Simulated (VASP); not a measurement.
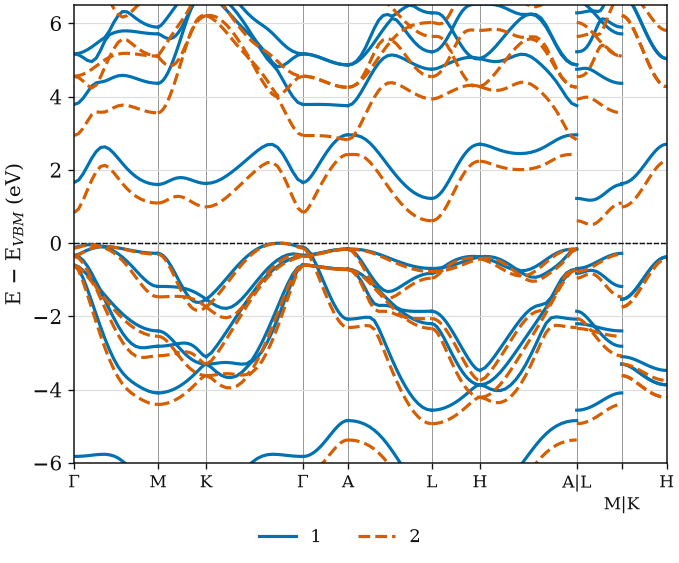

Band structures of CdI2-type SnSe₂, space group P-3m1 (No. 164), 3 atoms in the cell (a = 3.819 Å, c = 6.153 Å (hexagonal axes)), by two methods on the same cell. Each is counted from its own valence-band top.

Q: Which curve is which? The methods: PBEsol, TB-mBJ.

A: 1 is TB-mBJ; 2 is PBEsol. TB-mBJ gives a gap of 1.17 eV along the path and PBEsol gives a gap of 0.51 eV along the path.

Settings. TB-mBJ: VASP PAW PBE potentials, release 64 (Sn_d, Se), no spin polarisation, no spin-orbit coupling, 9×9×4 k mesh, 520 eV cutoff, Gaussian smearing of 0.02 eV (VASP 6.6.1). PBEsol: VASP PAW PBE potentials, release 64 (Sn_d, Se), no spin polarisation, no spin-orbit coupling, 9×9×4 k mesh, 520 eV cutoff, Gaussian smearing of 0.02 eV (VASP).

The PAW data sets were made with another functional. Spin-orbit coupling is left out, which matters for Sn and Se. The cell was derived from a database entry in an earlier step, so it needn't be the measured one. TB-mBJ: this is a model potential built to give gaps, with no total energy. LDA, GGA and most meta-GGA functionals understate gaps.

Wall-clock times with 3 atoms in the input: PBEsol band structure, 2.3 min; TB-mBJ band structure, 5.5 min. They ran on one MPI rank of AMD EPYC 9R45 (Zen 5). Launch command: `mpirun -np 1 vasp_std > vasp.out`. Each time covers all that its run computed. The hosts were shared with other jobs, which can slow a run.
